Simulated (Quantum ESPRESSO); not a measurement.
System: cubic perovskite-type CsCaF₃, space group Pm-3m, 5 atoms in the cell. The cell is scaled uniformly. Method: PBEsol, GBRV 1.5 PBEsol, no spin polarisation, no spin-orbit coupling, 6×6×6 k mesh, 612 eV cutoff, Fermi-Dirac smearing of 0.05 eV (Quantum ESPRESSO 7.5).

At a = 4.521 Å the direct gaps are 7.00 eV (Γ), 8.70 eV (M), 8.85 eV (R) and 8.88 eV (X).

### How does each gap move from a = 4.428 Å to a = 4.609 Å?

Γ falls by 0.68 eV, M falls by 0.58 eV, R falls by 0.45 eV and X falls by 0.60 eV. Straight lines against ln V have slopes of −5.7 eV at Γ, −4.9 eV at M, −3.8 eV at R and −5.0 eV at X.

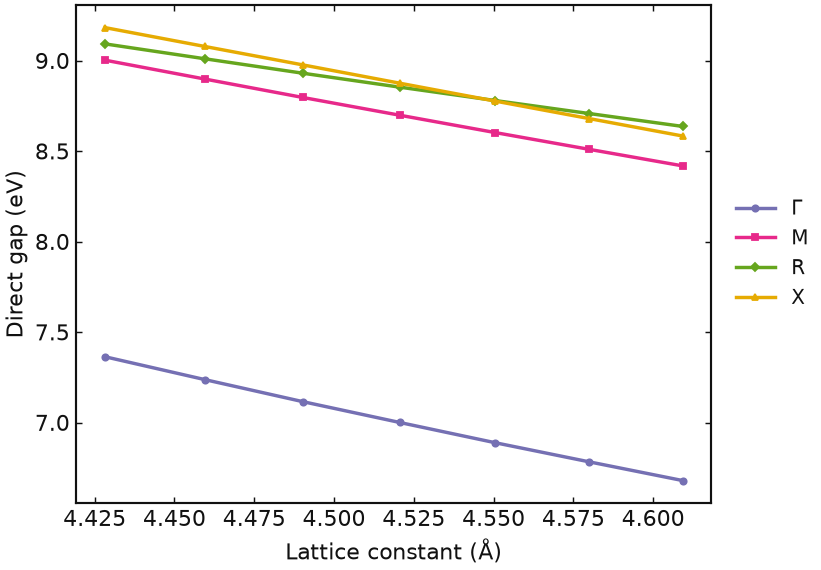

Direct gap at each named k point.

| cell | Γ (eV) | M (eV) | R (eV) | X (eV) | pressure (GPa) |
| --- | --- | --- | --- | --- | --- |
| a = 4.428 Å | 7.36 | 9.00 | 9.09 | 9.18 | 2.5 |
| a = 4.459 Å | 7.24 | 8.90 | 9.01 | 9.08 | 1.2 |
| a = 4.490 Å | 7.12 | 8.80 | 8.93 | 8.98 | 0.0 |
| a = 4.521 Å | 7.00 | 8.70 | 8.85 | 8.88 | −1.0 |
| a = 4.550 Å | 6.89 | 8.60 | 8.78 | 8.78 | −1.9 |
| a = 4.580 Å | 6.78 | 8.51 | 8.71 | 8.68 | −2.7 |
| a = 4.609 Å | 6.68 | 8.42 | 8.64 | 8.58 | −3.5 |

The smallest gap over all k points computed is 7.36, 7.24, 7.10, 6.97, 6.85, 6.73 and 6.62 eV in turn; it lies up to 0.06 eV under the lowest value plotted. LDA, GGA and most meta-GGA functionals understate gaps. The cell comes from a database of computed structures, and whether it is the stable form of this composition wasn't checked.

Cost: 7 timed runs behind this (PBEsol single point; inputs of 5 atoms) took 16 to 23 s of wall time each (median 18 s), on 2 MPI ranks of Intel Xeon 6975P-C (Granite Rapids). Launch command: `OMP_NUM_THREADS=1 mpirun -n 2 pw.x -nk 2 -in pw.in > pw.out`. The hosts were shared with other jobs, which can slow a run.
